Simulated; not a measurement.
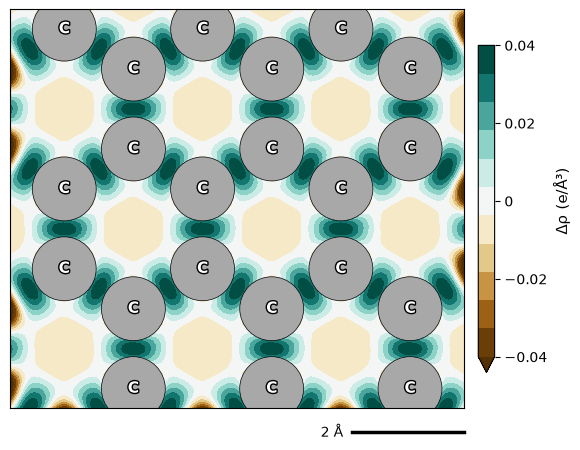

C. Difference of the valence pseudo-densities of two functionals at the same geometry, on the (001) plane of the calculation cell: one of LDA and r2SCAN less the other.

Both computed with an electronic-structure code (plane waves, PAW), on the same k-point mesh. Grey discs cover the atomic cores.

Q: Which was subtracted from which, and what does the map show?

A: It is r2SCAN less LDA. Against LDA, r2SCAN gives more density around C (+0.014 e/Å³ on average at 0.8 Å from the nucleus) and a change of +0.040 e/Å³ at the midpoint of C–C.

Of two timed runs behind this (inputs of 4 atoms), the shorter took 81 s of wall time and the longer 2.1 min, on one thread of Arm Neoverse V1. The hosts were shared, and the program was a development build.
